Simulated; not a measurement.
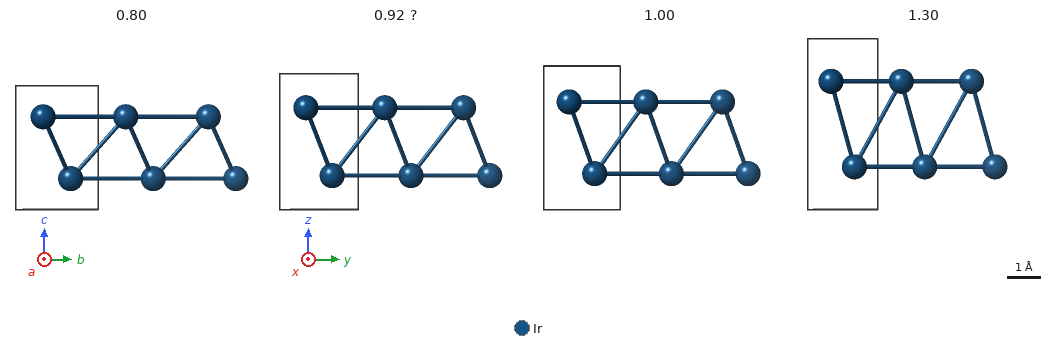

Solid Ir (P6_3/mmc): the ratio of the cell's length along z to its lengths across, counted as 1 for the reference, is changed at fixed volume (a c/a path), with the atoms kept at their fractional coordinates. x, y and z are the Cartesian axes of the input. The picture is a ball-and-stick view of the cell of the calculation, repeated 3 × 3 × 1 with one cell outlined, seen along the a axis.

The calculation used an electronic-structure code, DFT PBEsol, scalar-relativistic, plane waves, PAW. Settings: plane-wave cutoff 420 eV; k-point mesh 30 × 30 × 16; occupations gaussian; smearing width 0.15 eV; no spin polarisation. Energies (free energies at the smearing named) are counted from the relaxed crystal.

```json
{"axial ratio over its reference value": "0.80", "energy change (meV/atom)": "452"}
{"axial ratio over its reference value": "0.85", "energy change (meV/atom)": "258"}
{"axial ratio over its reference value": "0.92", "energy change (meV/atom)": "?"}
{"axial ratio over its reference value": "0.96", "energy change (meV/atom)": "19"}
{"axial ratio over its reference value": "1.00", "energy change (meV/atom)": "0"}
{"axial ratio over its reference value": "1.05", "energy change (meV/atom)": "26"}
{"axial ratio over its reference value": "1.10", "energy change (meV/atom)": "104"}
{"axial ratio over its reference value": "1.20", "energy change (meV/atom)": "398"}
{"axial ratio over its reference value": "1.30", "energy change (meV/atom)": "840"}
```

**Estimate the missing energy from the other rows, and compare with the calculation.**

A straight line between the two neighbours gives 106 meV/atom. A cubic through the four nearest rows (0.80, 0.85, 0.96, 1.00) gives, with Lagrange weights, (−0.1400)(452) + (0.4655)(258) + (0.9545)(19) + (−0.2800)(0) = 75 meV/atom. The calculation gives 76 meV/atom, so the cubic is 1 meV/atom too low and the straight line 30 meV/atom too high, as the curve bends upwards here.

The whole profile:

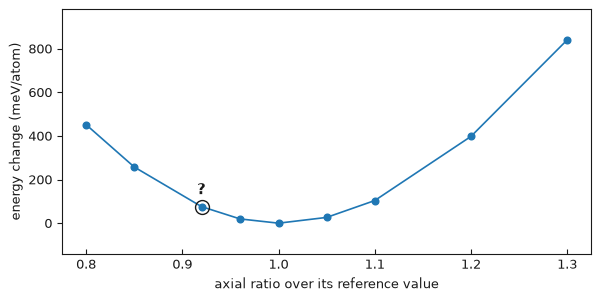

Run times: 9 of the runs behind this (PBEsol single point; inputs of 2 atoms) needed 14 to 21 s of wall time each (median 15 s), on one thread of Intel Xeon Platinum 8488C (Sapphire Rapids). Launch command: `dft run input.yaml --threads 1 --pin off --max-ram 2560MiB --backend cpu --events-out ev --progress --plain --runs-dir out`. The hosts were shared, and the program was a development build.
